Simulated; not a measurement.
## Run report: In, geometry relaxation (part 1 of 2)

System: In (I4/mmm, 1 atom in the cell).
Method: DFT PBEsol, scalar-relativistic, plane waves, PAW, no spin polarisation.

The structure derives from an entry of the Crystallography Open Database. Figures and captions count atoms from 1; the log counts them from 0 in places.

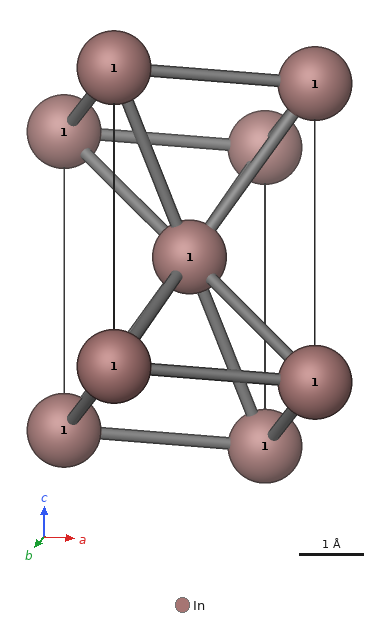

Fig. 1: The starting structure (ball-and-stick view of the cell 2 times as large as that of the calculation, set on its symmetry axes, seen at an oblique angle; atoms are numbered from 1 in the order of the input). Near neighbours in the crystal (not all of them lie inside the picture): In has 12 In at 3.25 to 3.38 Å.

The input:
```yaml
crystal:
  lattice:
    - [-1.62547, 1.62547, 2.4737]
    - [1.62547, -1.62547, 2.4737]
    - [1.62547, 1.62547, -2.4737]
  atoms:
    - { symbol: In, position: [0.0, 0.0, 0.0] }
basis:
  ecutwfc: 420
kpoints:
  mp_grid: { grid: [18, 18, 18] }
hamiltonian:
  xc: pbesol
scf:
  occupations: { method: gaussian, width: 0.1 }
output:
  forces: true
  stress: true
  eigenvalues: true
relax:
  adjacent_minimum: "off"
  f_tol: 0.005
  max_steps: 80
  cell: { stress_tol: 0.05 }
```

Run on 1 thread of Intel Xeon @ 2.50GHz (Skylake/Cascade Lake), 189 GiB of memory available, shared host.

Launched with:
```bash
dft run input.yaml --threads 1 --pin off --max-ram 2560MiB --backend cpu --events-out ev --progress --plain --runs-dir out
```

Log:
```
Engine: dft, x86_64-unknown-linux-gnu
Pseudopotentials: kind: paw
Pseudopotential: In, paw, valence charge 13, recommended cutoff 420 eV (normal), In.paw
Functional definition: PBEsol
  exchange = pbesol_x
  correlation = pbesol_c
Crystal: 1 atoms, lattice volume = 26.144 Å³
Basis set: ecut = 420 eV, 533 PW (Γ), exchange–correlation on 48×48×48 points (8 copies of the dense FFT grid, shifted against one another)
Bands: 11, of which v1, the nominal top of the filled ones, is band 7 counted from 1 (6 counted from 0)
Symmetry: 16 space group operations
Space group: I4/mmm (ITA 139), of the structure as read, at distance tolerance 3.0e-5 Å
k-points: 480 of 5832
Non-local potential: In, projectors of the file, l = 0: 2, l = 1: 2, l = 2: 2, l = 3: 2
PAW form: soft (Blöchl's): semilocal exchange-correlation on the pseudo side does not see the compensation charge
PAW frozen core: In, regenerated for the run's functional, and the local potential with it (the file was generated under x = pbe(κ = 0.804, μ = 0.2195149727645171), c = pbe(β = 0.06672455060314922))
PAW one-centre angular grid: In, 590 points (default); XC on 64 Gauss nodes
Initial density: superposition of atomic densities (neutral atoms: chi_scale 0, normalization atom), corrected by the library's trained network
Initial wavefunctions: pseudopotential atomic-orbital guess
Functional: x = pbesol(κ = 0.804, μ = 0.12345679012345678), c = pbesol(β = 0.046)
SCF iter   1: F=—  HF=-5525.408085 eV  |F-HF|=—  |Δ(HF+E_count)|=         —  Δρ=3.07e-3  dr2=2.42e-3  ethr=1.77e-3  ⟨swp⟩=4.9  Hψ=31077  notcnv=0
preconditioner: auto → none  [metal: Δε(μ)=0.010 eV  Ē_g=19.591 eV  σ=0.100 eV  W_gap=0.06  n_scr=8 (ndim 8)  ℏωp=26.2 eV  f_vac=0.000  D(μ)=0.53/eV (n_scr^D=0)  sad-step TF]
SCF iter   2: F=—  HF=-5525.406415 eV  |F-HF|=—  |Δ(HF+E_count)|=   1.67e-3  Δρ=1.24e-3  dr2=5.14e-4  ethr=1.86e-5  ⟨swp⟩=1.8  Hψ=10967  notcnv=0
SCF iter   3: F=—  HF=-5525.406206 eV  |F-HF|=—  |Δ(HF+E_count)|=   2.09e-4  Δρ=3.64e-4  dr2=1.70e-5  ethr=3.95e-6  ⟨swp⟩=2.0  Hψ=8112  notcnv=0  defer=5
SCF iter   4: F=—  HF=-5525.406201 eV  |F-HF|=—  |Δ(HF+E_count)|=   4.91e-6  Δρ=7.87e-5  dr2=1.39e-6  ethr=1.31e-7  ⟨swp⟩=2.0  Hψ=7890  notcnv=0  defer=3
iter 5 did not close the SCF: its close was put off for the readings that it lacked (scf_convergence_deferred on its scf_iter line)
SCF iter   5: F=-5525.406201 eV  HF=-5525.406201 eV  |F-HF|=4.35e-9  |Δ(HF+E_count)|=   6.87e-7  Δρ=5.23e-6  dr2=1.02e-8  ethr=1.07e-8  ⟨swp⟩=2.1  Hψ=7923  notcnv=0  defer=4
SCF iter   6: F=-5525.406201 eV  HF=-5525.406201 eV  |F-HF|=1.27e-11  |Δ(HF+E_count)|=  6.04e-10  Δρ=1.09e-6  dr2=1.64e-10  ethr=7.88e-11  ⟨swp⟩=4.1  Hψ=23015  notcnv=0
SCF 1 converged in 6 iterations: F = -5525.406201 eV  dr2 = 1.64e-10
  greatest PAW one-centre occupation: 0.982 electrons in one spin orbital (limit 2), on the In atom at site 0 (counted from 0), in its partial waves of l = 2
relax step   1: F+E_penalty+E_count = -5525.40620063 eV  Δ(F+E_penalty+E_count) = +0.000e0 eV  max|allowed force component| = 0.000e0 eV/Å  Δτ_max = 0.0000 Å  P = -0.961 GPa  Ω = 26.144 Å³  (6 SCF iters, dr2 threshold 1.00e-7 eV, accepted)
Crystal: 1 atoms, lattice volume = 25.601 Å³
Basis set: ecut = 420 eV, 517 PW (Γ), exchange–correlation on 48×48×48 points (8 copies of the dense FFT grid, shifted against one another)
Initial density: handed on by an earlier stage of this run
Initial wavefunctions: those handed on with the density
iter 1 solved again at ethr=6.19e-7 eV; its pass at ethr=3.10e-3 eV (dr2=8.04e-5 eV) is discarded
SCF iter   1: F=—  HF=-5525.408278 eV  |F-HF|=—  |Δ(HF+E_count)|=         —  Δρ=5.12e-4  dr2=8.63e-5  ethr=6.19e-7  ⟨swp⟩=3.0  Hψ=45037  notcnv=0
preconditioner: auto → none  [metal: Δε(μ)=0.003 eV  Ē_g=19.777 eV  σ=0.100 eV  W_gap=0.02  n_scr=8 (ndim 8)  ℏωp=26.5 eV  f_vac=0.000  D(μ)=0.51/eV (n_scr^D=0)]
SCF iter   2: F=—  HF=-5525.408248 eV  |F-HF|=—  |Δ(HF+E_count)|=   3.07e-5  Δρ=2.80e-4  dr2=9.77e-6  ethr=6.19e-7  ⟨swp⟩=2.5  Hψ=8575  notcnv=0
SCF iter   3: F=—  HF=-5525.408247 eV  |F-HF|=—  |Δ(HF+E_count)|=   9.27e-7  Δρ=8.39e-5  dr2=1.10e-6  ethr=7.51e-8  ⟨swp⟩=1.0  Hψ=5280  notcnv=0
SCF iter   4: F=-5525.408247 eV  HF=-5525.408247 eV  |F-HF|=2.81e-10  |Δ(HF+E_count)|=   5.35e-8  Δρ=3.32e-6  dr2=2.17e-9  ethr=7.69e-10  ⟨swp⟩=5.0  Hψ=27371  notcnv=0
SCF 2 converged in 4 iterations: F = -5525.408247 eV  dr2 = 2.17e-9
relax step   2: F+E_penalty+E_count = -5525.40824664 eV  Δ(F+E_penalty+E_count) = -2.046e-3 eV  max|allowed force component| = 0.000e0 eV/Å  Δτ_max = 0.0000 Å  P = -0.119 GPa  Ω = 25.601 Å³  energy of the carried Pulay correction = +1.287e-4 eV  (4 SCF iters, dr2 threshold 1.00e-7 eV, accepted)
Crystal: 1 atoms, lattice volume = 25.492 Å³
iter 1 solved again at ethr=1.16e-7 eV; its pass at ethr=3.10e-3 eV (dr2=1.51e-5 eV) is discarded
SCF iter   1: F=—  HF=-5525.408523 eV  |F-HF|=—  |Δ(HF+E_count)|=         —  Δρ=1.55e-4  dr2=6.62e-6  ethr=1.16e-7  ⟨swp⟩=3.6  Hψ=45403  notcnv=0
preconditioner: auto → none  [metal: Δε(μ)=0.007 eV  Ē_g=19.814 eV  σ=0.100 eV  W_gap=0.04  n_scr=8 (ndim 8)  ℏωp=26.5 eV  f_vac=0.000  D(μ)=0.48/eV (n_scr^D=0)]
SCF iter   2: F=—  HF=-5525.408521 eV  |F-HF|=—  |Δ(HF+E_count)|=   1.70e-6  Δρ=8.66e-5  dr2=9.97e-7  ethr=5.10e-8  ⟨swp⟩=2.8  Hψ=9088  notcnv=0
SCF iter   3: F=-5525.408521 eV  HF=-5525.408521 eV  |F-HF|=4.87e-9  |Δ(HF+E_count)|=   2.54e-8  Δρ=2.06e-5  dr2=7.78e-8  ethr=7.69e-10  ⟨swp⟩=4.8  Hψ=26546  notcnv=0
SCF 3 converged in 3 iterations: F = -5525.408521 eV  dr2 = 7.78e-8
relax step   3: F+E_penalty+E_count = -5525.40852105 eV  Δ(F+E_penalty+E_count) = -2.744e-4 eV  max|allowed force component| = 0.000e0 eV/Å  Δτ_max = 0.0000 Å  P = +0.046 GPa  Ω = 25.492 Å³  energy of the carried Pulay correction = +1.556e-4 eV  (3 SCF iters, dr2 threshold 1.00e-7 eV, accepted)
Crystal: 1 atoms, lattice volume = 24.509 Å³
Basis set: ecut = 420 eV, 485 PW (Γ), exchange–correlation on 48×48×48 points (8 copies of the dense FFT grid, shifted against one another)
iter 1 solved again at ethr=5.90e-6 eV; its pass at ethr=3.10e-3 eV (dr2=7.66e-4 eV) is discarded
SCF iter   1: F=—  HF=-5525.398907 eV  |F-HF|=—  |Δ(HF+E_count)|=         —  Δρ=1.76e-3  dr2=7.92e-4  ethr=5.90e-6  ⟨swp⟩=2.0  Hψ=48631  notcnv=0
preconditioner: auto → none  [metal: Δε(μ)=0.030 eV  Ē_g=20.063 eV  σ=0.100 eV  W_gap=0.16  n_scr=8 (ndim 8)  ℏωp=27.0 eV  f_vac=0.000  D(μ)=0.45/eV (n_scr^D=0)]
SCF iter   2: F=—  HF=-5525.398739 eV  |F-HF|=—  |Δ(HF+E_count)|=   1.68e-4  Δρ=8.43e-4  dr2=1.17e-4  ethr=5.90e-6  ⟨swp⟩=2.2  Hψ=8440  notcnv=0
SCF iter   3: F=—  HF=-5525.398738 eV  |F-HF|=—  |Δ(HF+E_count)|=   7.39e-7  Δρ=1.97e-4  dr2=7.20e-6  ethr=8.97e-7  ⟨swp⟩=1.0  Hψ=5280  notcnv=0
SCF iter   4: F=—  HF=-5525.398738 eV  |F-HF|=—  |Δ(HF+E_count)|=   4.69e-7  Δρ=2.80e-5  dr2=9.34e-8  ethr=7.69e-10  ⟨swp⟩=4.5  Hψ=31071  notcnv=0
SCF iter   5: F=-5525.398738 eV  HF=-5525.398738 eV  |F-HF|=3.60e-10  |Δ(HF+E_count)|=   2.38e-8  Δρ=1.93e-6  dr2=3.98e-10  ethr=7.19e-10  ⟨swp⟩=2.8  Hψ=19588  notcnv=0
SCF 4 converged in 5 iterations: F = -5525.398738 eV  dr2 = 3.98e-10
  greatest PAW one-centre occupation: 0.981 electrons in one spin orbital (limit 2), on the In atom at site 0 (counted from 0), in its partial waves of l = 2
relax step   4: F+E_penalty+E_count = -5525.39873828 eV  Δ(F+E_penalty+E_count) = +9.783e-3 eV  max|allowed force component| = 0.000e0 eV/Å  Δτ_max = 0.0000 Å  P = +2.218 GPa  Ω = 24.509 Å³  energy of the carried Pulay correction = +4.060e-4 eV  (5 SCF iters, dr2 threshold 1.00e-7 eV, rejected (line search))
Crystal: 1 atoms, lattice volume = 25.424 Å³
Basis set: ecut = 420 eV, 493 PW (Γ), exchange–correlation on 48×48×48 points (8 copies of the dense FFT grid, shifted against one another)
iter 1 solved again at ethr=4.69e-6 eV; its pass at ethr=3.10e-3 eV (dr2=6.10e-4 eV) is discarded
SCF iter   1: F=—  HF=-5525.409094 eV  |F-HF|=—  |Δ(HF+E_count)|=         —  Δρ=1.55e-3  dr2=6.59e-4  ethr=4.69e-6  ⟨swp⟩=2.0  Hψ=48624  notcnv=0
preconditioner: auto → none  [metal: Δε(μ)=0.009 eV  Ē_g=19.861 eV  σ=0.100 eV  W_gap=0.05  n_scr=8 (ndim 8)  ℏωp=26.6 eV  f_vac=0.000  D(μ)=0.40/eV (n_scr^D=0)]
SCF iter   2: F=—  HF=-5525.408956 eV  |F-HF|=—  |Δ(HF+E_count)|=   1.37e-4  Δρ=7.41e-4  dr2=9.50e-5  ethr=4.69e-6  ⟨swp⟩=2.7  Hψ=8760  notcnv=0
SCF iter   3: F=—  HF=-5525.408958 eV  |F-HF|=—  |Δ(HF+E_count)|=   1.57e-6  Δρ=1.83e-4  dr2=6.80e-6  ethr=7.31e-7  ⟨swp⟩=1.0  Hψ=5322  notcnv=0
SCF iter   4: F=—  HF=-5525.408959 eV  |F-HF|=—  |Δ(HF+E_count)|=   6.02e-7  Δρ=2.17e-5  dr2=6.00e-8  ethr=5.23e-8  ⟨swp⟩=2.1  Hψ=8366  notcnv=0
SCF iter   5: F=—  HF=-5525.408958 eV  |F-HF|=—  |Δ(HF+E_count)|=   3.39e-7  Δρ=1.50e-6  dr2=2.45e-10  ethr=4.61e-10  ⟨swp⟩=2.2  Hψ=7183  notcnv=0
SCF iter   6: F=-5525.408958 eV  HF=-5525.408958 eV  |F-HF|=1.82e-12  |Δ(HF+E_count)|=  1.30e-10  Δρ=5.86e-8  dr2=2.70e-13  ethr=1.00e-12  ⟨swp⟩=6.9  Hψ=27672  notcnv=0
SCF 5 converged in 6 iterations: F = -5525.408958 eV  dr2 = 2.70e-13
relax step   5: F+E_penalty+E_count = -5525.40895818 eV  Δ(F+E_penalty+E_count) = -4.371e-4 eV  max|allowed force component| = 0.000e0 eV/Å  Δτ_max = 0.0000 Å  P = +0.141 GPa  Ω = 25.424 Å³  energy of the carried Pulay correction = +1.724e-4 eV  (6 SCF iters, accepted)
Crystal: 1 atoms, lattice volume = 25.518 Å³
Basis set: ecut = 420 eV, 501 PW (Γ), exchange–correlation on 48×48×48 points (8 copies of the dense FFT grid, shifted against one another)
iter 1 solved again at ethr=3.31e-7 eV; its pass at ethr=3.10e-3 eV (dr2=4.31e-5 eV) is discarded
SCF iter   1: F=—  HF=-5525.409050 eV  |F-HF|=—  |Δ(HF+E_count)|=         —  Δρ=3.69e-4  dr2=3.58e-5  ethr=3.31e-7  ⟨swp⟩=2.7  Hψ=46875  notcnv=0
preconditioner: auto → none  [metal: Δε(μ)=0.007 eV  Ē_g=19.821 eV  σ=0.100 eV  W_gap=0.04  n_scr=8 (ndim 8)  ℏωp=26.5 eV  f_vac=0.000  D(μ)=0.39/eV (n_scr^D=0)]
SCF iter   2: F=—  HF=-5525.409047 eV  |F-HF|=—  |Δ(HF+E_count)|=   3.38e-6  Δρ=1.76e-4  dr2=7.26e-6  ethr=2.75e-7  ⟨swp⟩=1.0  Hψ=5280  notcnv=0
SCF iter   3: F=-5525.409047 eV  HF=-5525.409047 eV  |F-HF|=2.84e-8  |Δ(HF+E_count)|=   1.15e-7  Δρ=1.74e-5  dr2=5.10e-8  ethr=7.69e-10  ⟨swp⟩=4.9  Hψ=26613  notcnv=0
SCF 6 converged in 3 iterations: F = -5525.409047 eV  dr2 = 5.10e-8
relax step   6: F+E_penalty+E_count = -5525.40904690 eV  Δ(F+E_penalty+E_count) = -8.872e-5 eV  max|allowed force component| = 0.000e0 eV/Å  Δτ_max = 0.0000 Å  P = +0.000 GPa  Ω = 25.518 Å³  energy of the carried Pulay correction = +1.505e-4 eV  (3 SCF iters, dr2 threshold 1.00e-7 eV, accepted)
Crystal: 1 atoms, lattice volume = 25.508 Å³
iter 1 solved again at ethr=1.14e-7 eV; its pass at ethr=3.10e-3 eV (dr2=1.48e-5 eV) is discarded
```
